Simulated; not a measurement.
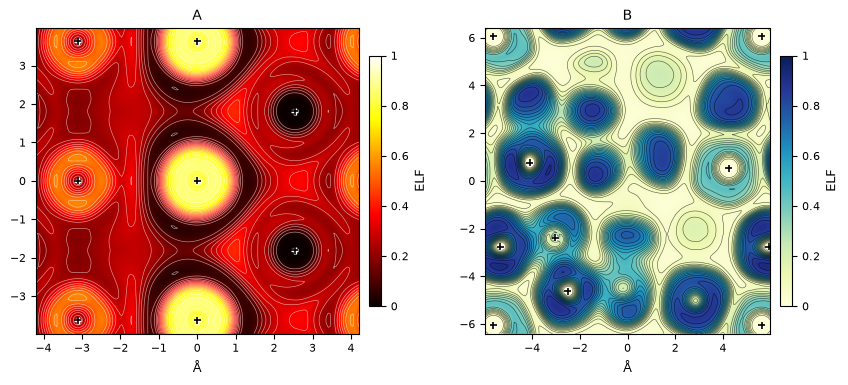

The ELF of 2 systems, each on a plane through atoms (crosses mark nuclei in the plane).

These are results of an electronic-structure code, DFT r2SCAN, scalar-relativistic, plane waves, PAW, not measurements.

System 1: LuInPd, the (010) plane of the conventional cell. Space group P-62m; a structure from a database of computed crystals, not necessarily the ambient phase.

```
CELL_PARAMETERS angstrom
7.70669 0.00000 0.00000
-3.85335 6.67419 0.00000
0.00000 0.00000 3.62571
ATOMIC_POSITIONS crystal
Lu 0.00000 0.40329 0.50000
Lu 0.59671 0.59671 0.50000
Lu 0.40329 0.00000 0.50000
In 0.00000 0.73324 0.00000
In 0.26676 0.26676 0.00000
In 0.73324 0.00000 0.00000
Pd 0.33333 0.66667 0.00000
Pd 0.66667 0.33333 0.00000
Pd 0.00000 0.00000 0.50000
```

System 2: TlAsS₂, the (101̄) plane of the conventional cell. Space group P2₁/c; not relaxed (largest force 0.3 eV/Å).

> Match each panel to its system.

Panel A is system 1, LuInPd: the plane holds Lu, In and Pd. Lu–In (3.12 Å): the ELF is about 0.25 at the midpoint and 0.10 at its lowest between the atoms (no localised pair shows between them). Panel B is system 2, TlAsS₂: the plane holds Tl, As and S. As–S (2.33 Å): the ELF peaks at about 0.85 between the atoms, as expected for a shared electron pair.

Wall time of the runs: r2SCAN cell relaxation (9 atoms), 13 min on 4 threads of Intel Xeon at 2.5 GHz (Skylake/Cascade Lake); r2SCAN single point (32 atoms), 34 min on 8 threads of AMD EPYC (Zen 3). The times give a sense of scale, and aren't a controlled comparison. The hosts were shared, and the program was a development build.
